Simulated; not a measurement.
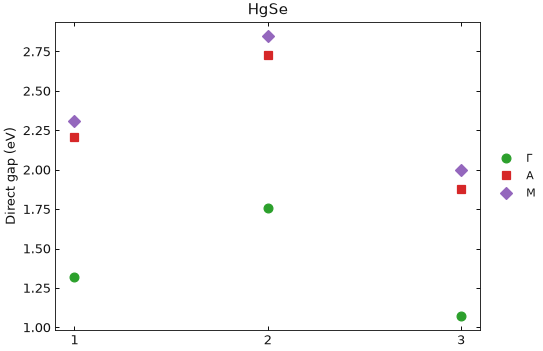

Direct gap at each named k point, by several methods on one cell of HgSe, space group P3_221 (No. 154), 6 atoms in the cell, relaxed with r2SCAN+rVV10, then under +1.92 % hydrostatic strain; a = 4.382 Å, c = 9.994 Å (hexagonal axes). All runs are without spin-orbit coupling and carry no moments. The names follow the standardised cell of this lattice; in reduced coordinates of the cell that was run, A is (0, 0, 0.5) and M is (0.5, 0.5, 0). In some of the methods the smallest gap is indirect or lies off these points.

Which column is which method? They are HSE06, r2SCAN and PBE.

Answer. 1 is r2SCAN; 2 is HSE06; 3 is PBE.

```
method  program  Γ (eV)  A (eV)  M (eV)
   PBE  unnamed    1.07    1.88    2.00
r2SCAN  unnamed    1.32    2.21    2.31
 HSE06  unnamed    1.76    2.73    2.85
```

Does HSE06 open these direct gaps by one amount over PBE?

Answer. The shifts are +0.69 eV at Γ, +0.85 eV at A and +0.85 eV at M, and at points that aren't plotted +0.85 eV (L), +0.93 eV (K) and +0.85 eV (H): over the named points that both runs hold, a spread of 0.24 eV on a mean of 0.84 eV, so one shift describes them only roughly.

Settings. PBE: built-in PAW set, 12×12×4 k mesh, 420 eV cutoff, Fermi-Dirac smearing of 0.02 eV. r2SCAN: built-in PAW set, 12×12×4 k mesh, 500 eV cutoff, fixed occupations. HSE06: built-in PAW set, 6×6×2 k mesh, 420 eV cutoff, fixed occupations.

Spin-orbit coupling is left out, which matters for Hg and Se. The usual form of HgSe is zincblende. LDA, GGA and most meta-GGA functionals understate gaps. r2SCAN and HSE06: the PAW data sets were made with another functional. HSE06: the k mesh is thin for exact exchange. Over all k points computed the smallest gap is 1.72 eV in HSE06, from the valence top at (−0.052, −0.052, 0.385) in reduced coordinates to the conduction bottom at Γ. The names follow the standardised cell of this lattice; in reduced coordinates of the cell that was run, L is (0.5, 0.5, 0.5), K is (0.333, 0.667, 0) and H is (0.333, 0.667, 0.5).

Wall times with 6 atoms in the input: PBE single point, 21 s; r2SCAN single point, 36 s; HSE06 single point, 3.6 min. They ran on 4 threads of Arm Neoverse V2. Launch command: `dft run input.yaml --threads 4 --pin off --max-ram 4608MiB --backend cpu --events-out ev --progress --plain --runs-dir out`. This isn't a like-for-like benchmark. The hosts were shared, so the times are rough. The program was a development build.
